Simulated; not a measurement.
A periodic structure is given below.

```xyz
4
Lattice="4.2142 0.0000 0.0042 0.0000 4.2142 0.0000 0.0039 0.0000 3.9051" Properties=species:S:1:pos:R:3 pbc="T T T"
Al    2.1071    2.1071    0.0021
Al    0.0000    0.0000    0.0000
Al    4.2161    2.1071    1.9568
Al    2.1090    0.0000    1.9547
```

### Say what kind of structure these coordinates give.

The element is aluminium. Strictly the space group is I4/mmm (No. 139, within 0.01 Å). It is a distorted form of a face-centred cubic structure, space group Fm-3m (No. 225) within 0.45 Å: face-centred cubic (Cu type). The cell holds four atoms.

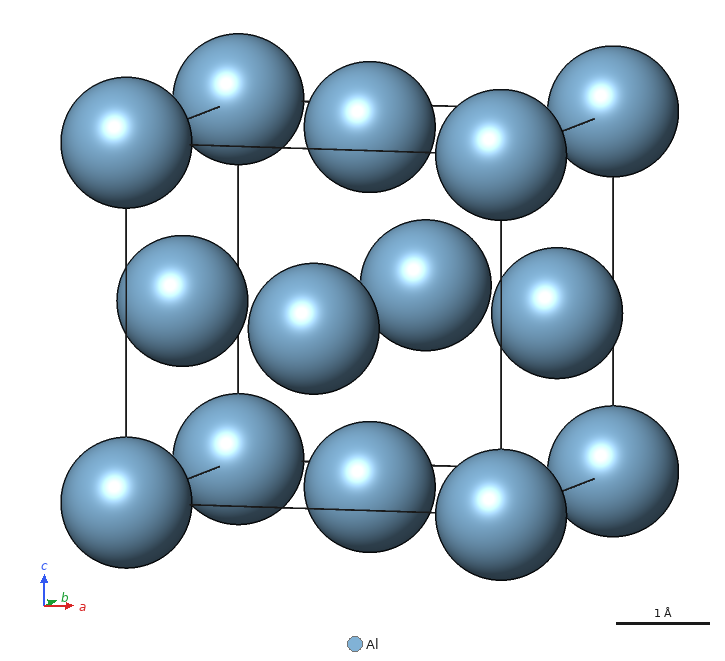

A spheres-only rendering, viewed slightly off an axis. One drawn cell (a repeat of the simulation cell) is framed, with atoms on its boundary repeated. Colours: aluminium light blue.

Provenance: a structure based on an entry of the Materials Project. The cell was then strained or its atoms displaced on purpose. It went into a calculation with the program.

The PBE single point behind this (2 atoms in its input) took 1.1 s of wall time on 4 threads of Intel Xeon 6975P-C (Granite Rapids), with a peak memory of 0.44 GiB. The host was shared, and the program was a development build.
